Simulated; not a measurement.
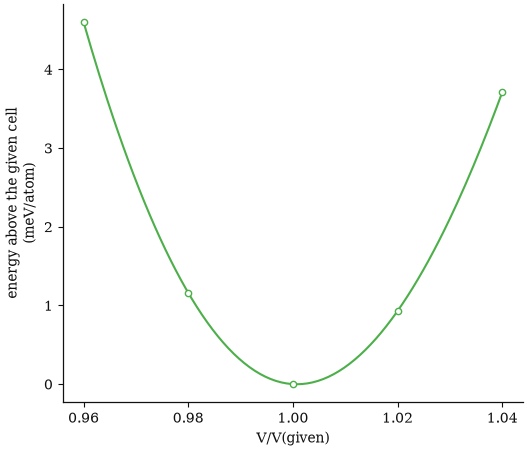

Plotted: energy above the given cell against V/V(given) for InTe, space group Pm-3m (No. 221).

Starting cell:
```xyz
2
Lattice="4.0561 0.0000 0.0000 0.0000 4.0561 0.0000 0.0000 0.0000 4.0561" Properties=species:S:1:pos:R:3 pbc="T T T"
In    0.0000    0.0000    0.0000
Te    2.0281    2.0281    2.0281
```

Computed with an electronic-structure code: plane-wave density functional theory, PAW datasets, Gaussian smearing 0.05 eV: equation of state, the given zero-pressure cell scaled in volume with shape and atoms relaxed (as far as symmetry leaves them free). Level: BLYP, no spin polarisation. The state reached is without moments.

- exact exchange fraction: 0
- fraction rule: fixed
- exchange screening: 0 1/Å
- wave cutoff: 420 eV
- k mesh: 6×6×6

V(given) is 33.37 Å³/atom.

From this curve and the settings, what does the calculation give for the pressure at the same points?

The pressure falls from 1.10 GPa at V/V(given) 0.96 to −0.88 GPa at 1.04, and changes sign near 1.00.

```
V/V(given)  pressure (GPa)
      0.96            1.10
      0.98            0.52
      1.00            0.00
      1.02           -0.46
      1.04           -0.88
```

Limits of the calculation: no spin-orbit coupling, which matters for these elements.

Timing: 5 of the runs behind this (BLYP single point; inputs of 2 atoms) took 0.55 to 0.57 s of wall time each (median 0.55 s), on 4 threads of Arm Neoverse V2. Launch command: `dft run input.yaml --threads 4 --pin off --max-ram 8192MiB --backend cpu --events-out ev --progress --plain --runs-dir out`. The hosts were shared, so the times are rough. The program was a development build.
